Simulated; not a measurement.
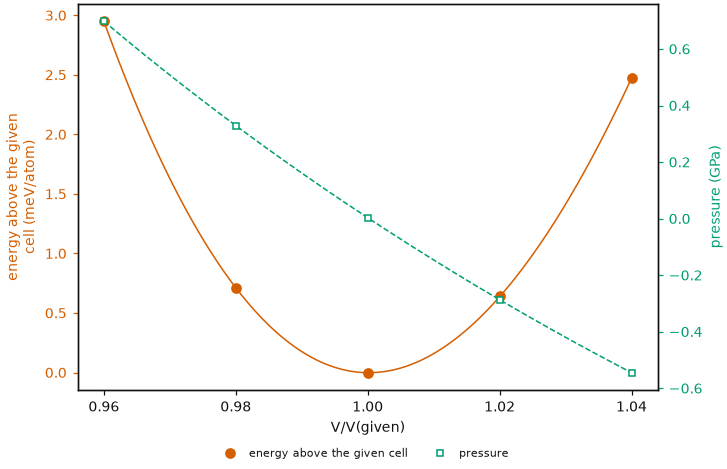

The plot gives the computed energy above the given cell and pressure against V/V(given) for KBr, space group Fm-3m (No. 225).

Cell as given: a = 4.632 Å, b = 4.632 Å, c = 4.632 Å, α = 60.00°, β = 60.00°, γ = 60.00°; 2 atoms.

How it was computed, with an electronic-structure code: plane-wave density functional theory, PAW datasets, Gaussian smearing 0.05 eV: equation of state, the given cell scaled in volume with shape and atoms relaxed at each volume (as far as symmetry leaves them free); third-order Birch-Murnaghan fit. Level: PBEsol, no spin polarisation.

```
    setting   value
    PAW set  soft_2
wave cutoff  420 eV
     k mesh   8×8×8
```

V(given) is 35.13 Å³/atom.

**What equilibrium volume and bulk modulus follow from the curve?**

A third-order Birch–Murnaghan fit gives V0 = 35.13 Å³/atom, B0 = 15.4 GPa and B′ = 5.0.

**What does the pressure do across the range?**

It falls from 0.698 GPa at V/V(given) 0.96 to −0.545 GPa at 1.04, and changes sign near 1.00.

The computed values:

| V/V(given) | energy above the given cell (meV/atom) | pressure (GPa) |
| --- | --- | --- |
| 0.96 | 2.95 | 0.698 |
| 0.98 | 0.71 | 0.329 |
| 1.00 | 0.00 | 0.003 |
| 1.02 | 0.64 | −0.287 |
| 1.04 | 2.47 | −0.545 |

Time and hardware: 5 of the runs behind this (PBEsol single point; inputs of 2 atoms) took 0.83 to 2.5 s of wall time each (median 0.89 s), on 4 threads (processor not recorded). The program was a development build.
